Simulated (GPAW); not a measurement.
```yaml
crystal:
  lattice:
    - [3.20000, 0.00000, 0.00000]
    - [0.00000, 3.20000, 0.00000]
    - [0.00000, 0.00000, 7.86100]
  atoms:
    - { symbol: Mo, position: [0.00000, 0.00000, 0.00000] }
    - { symbol: Mo, position: [0.50000, 0.50000, 0.50000] }
    - { symbol: Si, position: [0.00000, 0.00000, 0.66700] }
    - { symbol: Si, position: [0.50000, 0.50000, 0.16700] }
    - { symbol: Si, position: [0.00000, 0.00000, 0.33300] }
    - { symbol: Si, position: [0.50000, 0.50000, 0.83300] }
```

Space group I4/mmm; computed pressure about 3 GPa in this cell.

Method: Kohn-Sham DFT of a periodic cell, PBE, GPAW PAW data sets (gpaw-data 1.2.1) (GPAW 26.7.0).

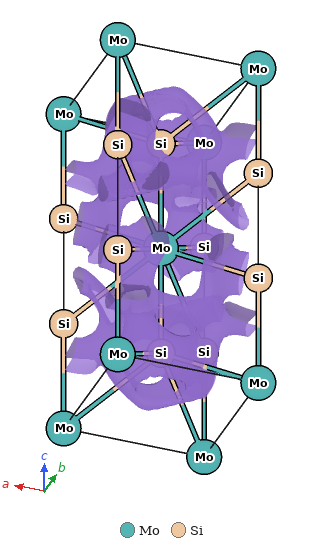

Si2Mo. Isosurface of the ELF at 0.55 (purple), seen at an oblique angle. Only the valence region is drawn (cores and ρ < 0.01 e/Å³ removed). Sticks mark near contacts.

Core electrons are frozen (PAW), and the valence fields are smoothed inside the atomic spheres.

Question: Describe the localisation domains.

Answer: The ELF exceeds this value in sheets that run through the cell in two directions, counted in one cell of 6 atoms. Regions shared between cells count once. Profiles from the grid: Si–Mo (2.62 Å): the ELF peaks at about 0.65 in the valence shell of Si, 1.0 Å from its nucleus, and is about 0.40 at the midpoint.

A run of the PBE single point behind this (3 atoms in its input) took 2.8 min of wall time on one thread of Arm Neoverse V1. The host was shared, so the time is rough.
